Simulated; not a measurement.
A series of calculations on Ga2O3

## 1. Relaxation

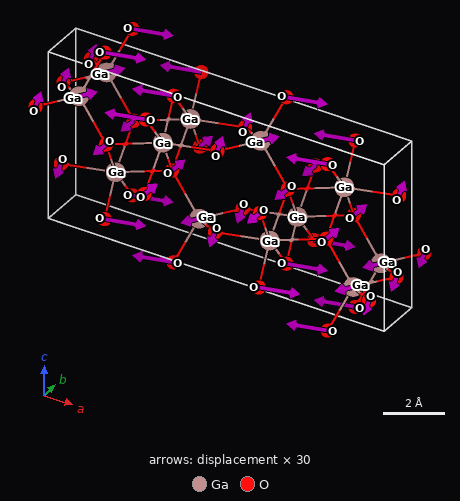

A relaxation of solid Ga₂O₃ (set up in C2/m). The starting structure is drawn; purple arrows show the displacements (the part carried along by the change of the cell is left out), magnified 30 times.

The picture is a ball-and-stick view of the conventional cell (2 times the calculation's cell), seen slightly off an axis. Lengths and directions refer to the drawn axes.

Case: volume × 0.94, shape and atoms relaxed.

Level of theory: DFT r2SCAN, scalar-relativistic, plane waves, PAW. Set-up: plane-wave cutoff 500 eV; k-point mesh 8 × 8 × 4; occupations gaussian; smearing width 0.02 eV; no spin polarisation; cell relaxed at fixed volume; force threshold 0.01 eV/Å; at most 30 steps.

> What happened in the run?

The largest moves relative to the cell, 0.050 Å, are those of O atoms. Largest moves by element: O 0.050 Å, Ga 0.025 Å. The drawn cell changes at constant volume: a 11.960 → 11.892 Å (−0.6 %), b 2.981 → 2.987 Å (+0.2 %), c 5.703 → 5.727 Å (+0.4 %). Some distances before and after: Ga–O 1.912 → 1.922 Å, Ga–O 1.808 → 1.816 Å, Ga–O 2.030 → 2.024 Å, Ga–O 1.971 → 1.976 Å. Among the angles between lasting bonds that change: Ga–O–Ga 114.0° → 111.8°. The space group stays C2/m (No. 12). Over 4 accepted moves (6 points after the start) the energy falls by 1.2 meV per atom. The largest force component goes from 0.2 to 0.0036 eV/Å. Pressure: 13.84 GPa at the start and 12.48 GPa at the end. The line search rejected the trial step at point 3 of the run, counted from 0. At 1 point the geometry stayed and the basis and grid were re-selected for the new cell (energy shift of less than 0.05 meV per atom at most each time).

## 2. Relaxation

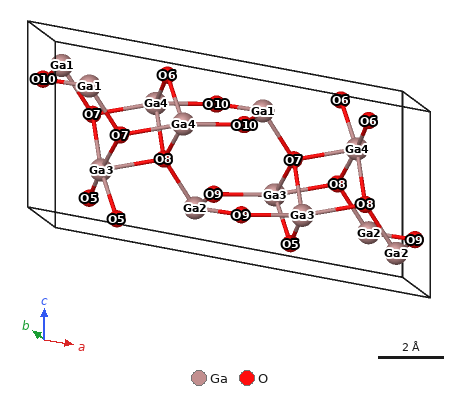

Starting structure of solid Ga2O3 (set up in C2/m). A ball-and-stick model of the conventional cell (2 times the calculation's cell), seen slightly off an axis. Lengths and directions refer to the drawn axes.

Case: volume × 1.03, shape and atoms relaxed.

Computed with DFT r2SCAN, scalar-relativistic, plane waves, PAW.

Input
```yaml
crystal:
  lattice:
    - [6.1885172404, -1.5345764101, 0.0025570392]
    - [6.1885172404, 1.5345764101, 0.0025570392]
    - [-1.4021319837, 0.0, 5.6958223614]
  atoms:
    - { symbol: Ga, position: [0.090520973, 0.090520973, 0.7947888374] }
    - { symbol: Ga, position: [0.909479027, 0.909479027, 0.2052111626] }
    - { symbol: Ga, position: [0.6587278755, 0.6587278755, 0.3144766572] }
    - { symbol: Ga, position: [0.3412721245, 0.3412721245, 0.6855233428] }
    - { symbol: O, position: [0.1642143312, 0.1642143312, 0.1091577322] }
    - { symbol: O, position: [0.8357856688, 0.8357856688, 0.8908422678] }
    - { symbol: O, position: [0.1733419984, 0.1733419984, 0.5635248267] }
    - { symbol: O, position: [0.8266580016, 0.8266580016, 0.4364751733] }
    - { symbol: O, position: [0.4962851435, 0.4962851435, 0.2562373616] }
    - { symbol: O, position: [0.5037148565, 0.5037148565, 0.7437626384] }
basis:
  ecutwfc: 500
kpoints:
  mp_grid: { grid: [8, 8, 4] }
hamiltonian:
  xc: r2scan
scf:
  occupations: { method: gaussian, width: 0.02 }
output:
  forces: true
  stress: true
  eigenvalues: true
relax:
  adjacent_minimum: "off"
  f_tol: 0.01
  max_steps: 30
  cell: { stress_tol: 0.1, fix: [volume] }
```

Command:
```bash
dft run input.yaml --threads 2 --pin off --max-ram 5120MiB --backend cpu --events-out ev --progress --plain --runs-dir out
```

Predict the outcome.

Answer. Over 4 accepted moves (5 points after the start) the energy falls by 8.3 meV per cell of the calculation. The largest force component goes from 0.16 to 0.0059 eV/Å. Pressure: −5.87 GPa at the start and −5.07 GPa at the end. At 1 point the geometry stayed and the basis and grid were re-selected for the new cell (energy shift of less than 0.05 meV per cell of the calculation at most each time). The largest moves relative to the cell, 0.040 Å, are those of O5 and O6. O6 goes along +a. By element the largest moves are O 0.040 Å, Ga 0.010 Å. The drawn cell changes at constant volume: a 12.377 → 12.416 Å (+0.3 %), b 3.069 → 3.065 Å (−0.1 %), c 5.866 → 5.857 Å (−0.2 %). Among the contacts that change: Ga3–O5 1.962 → 1.954 Å, Ga1–O10 1.856 → 1.849 Å, Ga1–O5 1.852 → 1.848 Å. The space group stays C2/m (No. 12).

## 3. A change

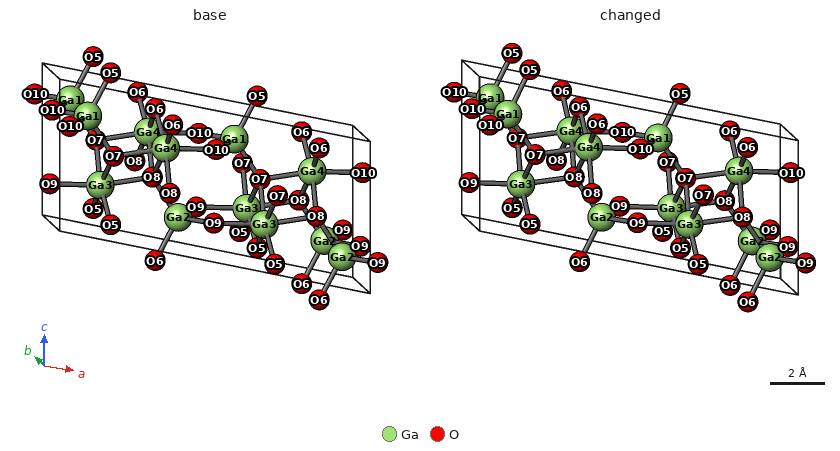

Left: crystalline Ga2O3 (set up in C2/m). Right: the same structure after one change, at the same scale. A ball-and-stick model of the conventional cell (2 times the calculation's cell), seen slightly off an axis. Lengths and directions refer to the drawn axes.

Method: DFT r2SCAN, scalar-relativistic, plane waves, PAW. (plane-wave cutoff 500 eV; k-point mesh 8 × 8 × 4; occupations gaussian; smearing width 0.02 eV; no spin polarisation)

**What was changed?**

The volume is changed by +6.0 %. The cell's shape and the atoms are relaxed at that volume.

**How do the computed properties respond?**

The energy rises by 19.5 meV per atom. Pressure: 0.0 GPa before, −9.4 GPa after. The drawn cell changes as follows: a 12.256 → 12.572 Å (+2.6 %), b 3.039 → 3.090 Å (+1.7 %), c 5.808 → 5.905 Å (+1.7 %); the volume changes by +6.0 %. The largest moves relative to the cell, 0.077 Å, are those of O5 and O6. O5 goes along −a. Largest moves by element: O 0.077 Å, Ga 0.018 Å. Among the bonded contacts that change: Ga–O 2.076 → 2.123 Å, Ga–O 1.941 → 1.965 to 1.985 Å, Ga–O 2.010 → 2.054 Å, Ga–O 1.867 → 1.904 Å. The space group stays C2/m (No. 12).

Wall-clock times with 10 atoms in the input: r2SCAN fixed-volume relaxation (3 runs), 3 to 3.8 min each; r2SCAN cell relaxation, 4 min. They ran on 2 threads of Arm Neoverse V1. The times give a sense of scale, and aren't a controlled comparison. The hosts were shared with other jobs. The program was a development build.
